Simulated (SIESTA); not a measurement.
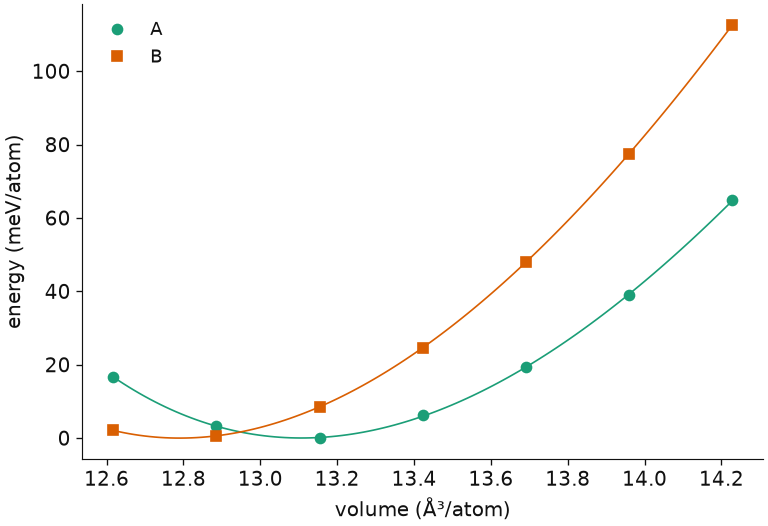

Plotted: energy against volume, with one curve for each functional, for NiPt (space group R-3m). The labels are replaced by letters. In alphabetical order the cases are: LDA; PBEsol.

How it was computed, with SIESTA 5.4.2: DFT in numerical atomic orbitals with pseudopotentials, collinear spins; energies at scaled volumes of the given cell, shape and fractions fixed, counted from the fit's minimum, third-order Birch-Murnaghan fit. All runs: collinear spin.

- k mesh: 8×8×8
- occupations: Fermi–Dirac
- smearing width: 0.05 eV
- potentials: PseudoDojo 0.4 standard, converted to PSML, two zetas on semicore shells

Question: Which letter stands for which functional?

Answer: A: PBEsol; B: LDA.

Keep in mind: coarse k mesh; mulliken charges of long orbitals; short basis over semicore shells; spin-orbit coupling left out, heavy elements; the atomic fractions, and in a volume scan the shape, are frozen while scaling, which makes layered, chain and framework solids too stiff.

Cost: 16 timed runs behind this (inputs of 2 atoms) took 2.5 to 26 min of wall time each (median 3.3 min), on one thread of Arm Neoverse V2 or Intel Xeon 6975P-C (Granite Rapids). The hosts were shared with other jobs.
